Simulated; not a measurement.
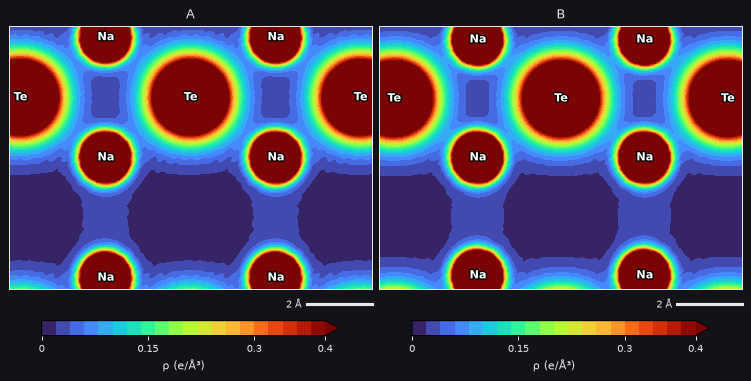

Na2Te. The valence pseudo-density of two cells that differ in size, on the (011̄) plane of each (indices in the axes of the calculation cell), at one length scale and on one colour scale; one has 31.7 and the other 33.6 Å³ an atom.

Space group Fm-3m.

All numbers below come from DFT PBEsol, scalar-relativistic, plane waves, PAW.

The density is the valence pseudo-density of a PAW calculation; it isn't the true density close to the nuclei.

The larger cell:

```xyz
3
Lattice="0.0000 3.6938 3.6938 3.6938 0.0000 3.6938 3.6938 3.6938 0.0000" Properties=species:S:1:pos:R:3 pbc="T T T"
Na    1.8469    1.8469    1.8469
Na    5.5407    5.5407    5.5407
Te    0.0000    0.0000    0.0000
```

The smaller cell: a = 5.123 Å, b = 5.123 Å, c = 5.123 Å, α = 60.00°, β = 60.00°, γ = 60.00°.

Which is the denser cell? Describe the effect of the change.

Answer. Panel B is the smaller cell, by 6 % in volume. From the larger cell to the smaller, Na–Te goes from 3.20 to 3.14 Å, and the density at its midpoint from 0.14 to 0.16 e/Å³; the pressure goes from −1.0 to 0.0 GPa; the Kohn–Sham gap goes from 1.9 eV to 2.0 eV.

Wall time of the runs with 3 atoms in the input: PBEsol single point, 2.6 s; PBEsol cell relaxation, 10 s. They ran on one thread of Arm Neoverse V1. This isn't a like-for-like benchmark. The hosts were shared with other jobs. The program was a development build.
